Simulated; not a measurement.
# Run report: Sn32HO31, single-point calculation (part 3 of 3)

Sn32HO31 (defect cell, 64 atoms in the cell); DFT PBE, scalar-relativistic, plane waves, PAW, spin-polarised; cutoff 420 eV, 1×1×1 k-mesh, Gaussian smearing of 0.05 eV, collinear spins. The structure derives from an entry of the Crystallography Open Database.

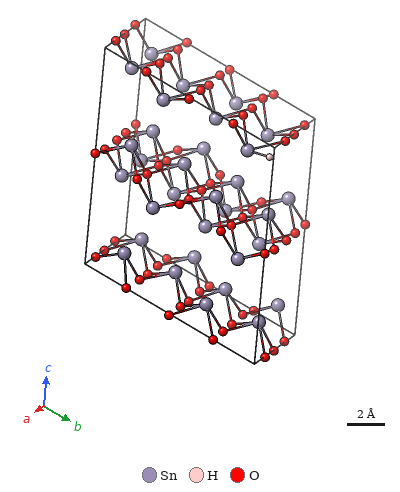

**Figure 1.** The structure as given in the input (ball-and-stick view of the cell of the calculation, seen slightly off an axis). An atom can appear more than once, as a periodic image.

## What the program printed, continued
```
  k-point 0 ↓: bands = ["-12.0677", "-12.0576", "-12.0280", "-12.0164", "-12.0156", "-11.9973", "-11.9889", "-11.9810", "-11.9784", "-11.9761", ... 172 levels left out ..., "-8.0863", "-8.0722", "-8.0634", "-8.0289", "-8.0162", "-8.0094", "-8.0086", "-7.6798", "-7.5627", "0.6592", "1.0680", "1.0701", "1.2093", "1.2328", "1.2904", "1.4480", "1.4579", "1.4686", "1.4910", "1.5118", "1.5762", "1.5951", "1.7089", "2.3206", "2.3270", "2.3696", "2.3873", "2.4101", "2.5284",
      "2.5746", "2.5801", "2.6471", "2.8238", "2.8465", "2.8469", "2.8529", "2.8960", "2.9695", "2.9991", "3.0024", "3.6135", "3.6714", "3.6947", "3.6956", "3.7028", "3.7485", "3.7685", "3.7922", "3.9145", "3.9303", "4.1780", "4.1887", "4.1903", "4.3996", "4.4066", "4.6565", "4.6593", "4.6666", "4.8664", "4.8779", "4.9020", "5.0085", "5.0497", "5.0700", "5.2028", "5.2144", "5.2342", "5.2618", "5.2860",
      "5.2917", "5.2968", "5.3197", "5.3289", "5.3361", "5.3537", "5.3554", "5.3785", "5.4257", "5.4353", "5.4948", "5.5801", "5.5866", "5.5922", "5.5973", "5.6520", "5.9035", "6.0671", "6.1326", "6.3110", "6.4833", "6.6052", "6.6073", "6.6499", "6.6649", "6.6741", "6.6807", "6.7059", "6.7215", "6.8804", "6.9010", "6.9644", "6.9971", "7.0250", "7.1053", "7.1410", "7.1437", "7.1960", "7.2168", "7.2233",
      "7.2627", "7.3087", "7.3154", "7.3155", "7.3304", "7.4464", "7.4680", "7.4822", "7.5904", "7.5926", "7.7133", "7.9452", "7.9554", "8.0585", "8.1010", "8.1177", "8.1182", "8.6017", "8.6367", "8.6457", "8.6516", "8.6677", "8.7198", "8.7230", "8.7346", "9.6592", "9.8717", "10.2408", "11.0801", "11.5527", "11.5880", "11.8725", "11.9159", "11.9449", "11.9469", "11.9723", "11.9846", "12.0551", "12.0822", "12.1163",
      "12.1932", "12.2173", "12.2858", "12.3363", "12.3498", "12.3657", "12.3670", "12.3860", "12.3988", "12.4028", "12.4684", "12.7102", "12.7658", "12.8377", "13.0181", "13.0854", "13.0957", "13.1824", "13.2491", "13.3024", "13.6007", "13.6367", "13.6538", "13.6608", "13.6680", "13.7288", "13.8464", "14.0387", "14.1424", "14.2123", "14.4143", "14.4365", "14.5610", "14.6634", "14.9426", "15.0871", "15.1700", "15.1749", "15.2194", "15.2395",
      "15.2660", "15.2960", "15.2984", "15.3125", "15.3774", "15.3981", "15.4463", "15.4708", "15.6139", "15.6877", "15.7286"]
--- Löwdin populations: 64 sites ---
  site symbol       q [e]    m [muB]
     0     Sn     13.1799     0.0249
     1     Sn     13.2654     0.0267
     2     Sn     13.1800     0.0248
     3     Sn     13.1995     0.0245
     4     Sn     13.1880     0.0217
     5     Sn     13.1813     0.0267
     6     Sn     13.1890     0.0260
     7     Sn     13.1988     0.0244
     8     Sn     13.1988     0.0245
     9     Sn     13.1880     0.0219
    10     Sn     13.1811     0.0268
    11     Sn     13.1889     0.0261
    12     Sn     13.1996     0.0248
    13     Sn     13.1791     0.0267
    14     Sn     13.2654     0.0267
    15     Sn     13.1790     0.0266
    16     Sn     13.1770     0.0245
    17     Sn     13.1764     0.0245
    18     Sn     13.1962     0.0247
    19     Sn     13.1960     0.0246
    20     Sn     13.2695     0.0249
    21     Sn     13.1910     0.0266
    22     Sn     13.1980     0.0287
    23     Sn     13.1930     0.0228
    24     Sn     13.1909     0.0267
    25     Sn     13.1982     0.0287
    26     Sn     13.1929     0.0226
    27     Sn     13.2694     0.0249
    28     Sn     13.1962     0.0246
    29     Sn     13.1962     0.0247
    30     Sn     13.1770     0.0250
    31     Sn     13.1770     0.0249
    32      H      1.1950    -0.0002
    33      O      6.7536    -0.0019
    34      O      6.7544    -0.0018
    35      O      6.7473    -0.0020
    36      O      6.7454    -0.0012
    37      O      6.7473    -0.0020
    38      O      6.7544    -0.0018
    39      O      6.7477    -0.0019
    40      O      6.7537    -0.0019
    41      O      6.7448    -0.0016
    42      O      6.7527    -0.0018
    43      O      6.7489    -0.0023
    44      O      6.7524    -0.0020
    45      O      6.7447    -0.0017
    46      O      6.7477    -0.0019
    47      O      6.7457    -0.0013
    48      O      6.7487     0.0053
    49      O      6.7516     0.0050
    50      O      6.7529     0.0056
    51      O      6.7488     0.0051
    52      O      6.7529     0.0056
    53      O      6.7487     0.0050
    54      O      6.7486     0.0053
    55      O      6.7516     0.0050
    56      O      6.7526     0.0053
    57      O      6.7529     0.0056
    58      O      6.7516     0.0052
    59      O      6.7526     0.0054
    60      O      6.7516     0.0052
    61      O      6.7526     0.0054
    62      O      6.7525     0.0053
    63      O      6.7528     0.0056
  spilling = 0.003441 (of n_electrons = 635.000000)
--- Bader charges: 64 sites ---
  site symbol  charge [e]  shift [e]    m [muB]
     0     Sn      1.2530     0.0025     0.0259
     1     Sn      1.1294     0.0027     0.0269
     2     Sn      1.2529     0.0025     0.0259
     3     Sn      1.2305     0.0018     0.0257
     4     Sn      1.2416     0.0022     0.0231
     5     Sn      1.2492     0.0026     0.0274
     6     Sn      1.2509     0.0023     0.0270
     7     Sn      1.2313     0.0018     0.0254
     8     Sn      1.2312     0.0018     0.0255
     9     Sn      1.2414     0.0022     0.0232
    10     Sn      1.2493     0.0026     0.0274
    11     Sn      1.2510     0.0023     0.0270
    12     Sn      1.2303     0.0018     0.0259
    13     Sn      1.2539     0.0026     0.0276
    14     Sn      1.1293     0.0028     0.0269
    15     Sn      1.2541     0.0026     0.0275
    16     Sn      1.2482     0.0027     0.0258
    17     Sn      1.2488     0.0027     0.0258
    18     Sn      1.2331     0.0018     0.0257
    19     Sn      1.2335     0.0018     0.0256
    20     Sn      1.1694     0.0017     0.0255
    21     Sn      1.2426     0.0022     0.0278
    22     Sn      1.2371     0.0022     0.0293
    23     Sn      1.2420     0.0023     0.0234
    24     Sn      1.2427     0.0022     0.0279
    25     Sn      1.2370     0.0022     0.0293
    26     Sn      1.2421     0.0023     0.0233
    27     Sn      1.1693     0.0017     0.0255
    28     Sn      1.2332     0.0018     0.0257
    29     Sn      1.2329     0.0018     0.0257
    30     Sn      1.2484     0.0026     0.0262
    31     Sn      1.2484     0.0026     0.0261
    32      H     -0.4529     0.0005    -0.0003
    33      O     -1.2592     0.0026    -0.0013
    34      O     -1.2610     0.0024    -0.0012
    35      O     -1.2525     0.0020    -0.0014
    36      O     -1.2479     0.0024    -0.0006
    37      O     -1.2525     0.0020    -0.0013
    38      O     -1.2611     0.0024    -0.0012
    39      O     -1.2568     0.0029    -0.0011
    40      O     -1.2591     0.0026    -0.0013
    41      O     -1.2512     0.0025    -0.0010
    42      O     -1.2578     0.0022    -0.0011
    43      O     -1.2579     0.0027    -0.0016
    44      O     -1.2575     0.0023    -0.0014
    45      O     -1.2511     0.0025    -0.0010
    46      O     -1.2568     0.0029    -0.0012
    47      O     -1.2483     0.0024    -0.0007
    48      O     -1.2525     0.0017     0.0071
    49      O     -1.2566     0.0024     0.0065
    50      O     -1.2588     0.0025     0.0071
    51      O     -1.2525     0.0017     0.0068
    52      O     -1.2587     0.0025     0.0071
    53      O     -1.2523     0.0017     0.0067
    54      O     -1.2523     0.0017     0.0071
    55      O     -1.2565     0.0024     0.0064
    56      O     -1.2583     0.0023     0.0067
    57      O     -1.2588     0.0025     0.0071
    58      O     -1.2566     0.0024     0.0067
    59      O     -1.2583     0.0023     0.0069
    60      O     -1.2567     0.0023     0.0067
    61      O     -1.2584     0.0023     0.0069
    62      O     -1.2583     0.0023     0.0067
    63      O     -1.2589     0.0025     0.0072
  estimated error of the sums over rays = 5.1e-4 e
```

## Summary

- outcome: converged
- electrons treated: 635
- free energy: −210381.0064 eV
- Fermi energy: 9.808 eV
- gap on the k-point mesh: 0.13 eV
- net moment of the cell: 0.93 μB
- integrated absolute moment: 1.09 μB
- largest force (length of the vector): 0.028 eV/Å
- hardware: 8 threads of Arm Neoverse N1, 98 GiB of memory available, shared host
- wall time: 2.6 min (CPU time 21 min)
- peak memory: 2.5 GiB

## Notes

Warnings of the run: no lower state was ruled out. The mesh needn't hold the band edges, so the true gap of this method can differ. The k-point mesh may be coarse for a cell of this size, so the results may not be converged.
